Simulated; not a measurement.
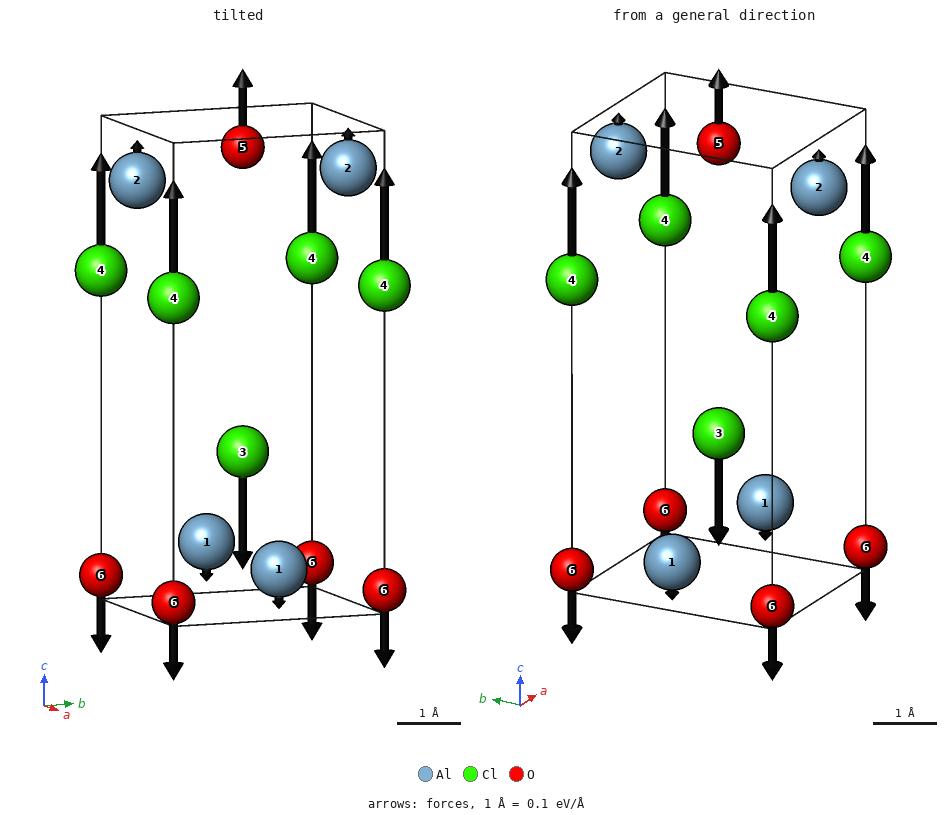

The figure gives a spheres-only picture of the atoms, viewed slightly off an axis and from a general direction. The simulation cell is outlined; an atom on or near a face, edge or corner is repeated at each equivalent position. The arrows are the computed forces on the atoms.

System: AlClO. Results below were computed with DFT, LDA, plane waves, PAW; the settings were 420 eV cutoff, an 8×8×4 k-point mesh, no spin polarisation.

Is the structure at a minimum of the energy?

Answer. No. The atoms still feel forces of up to about 0.15 eV/Å, above a usual threshold of 0.01 to 0.03 eV/Å.

Find the atom with the largest force.

Answer. Cl3 and Cl4, about 0.15 eV/Å.

Starting structure: a structure as deposited in the Crystallography Open Database. Earlier steps of the study may have refined or changed the cell and positions. It was run through an electronic-structure code as a DFT input.

Time and hardware: the LDA single point behind this (6 atoms in its input) took 3.8 s of wall time on 2 threads of AMD EPYC 7R13 (Zen 3), with a peak memory of 0.42 GiB. The host was shared, so the time is rough. The program was a development build.
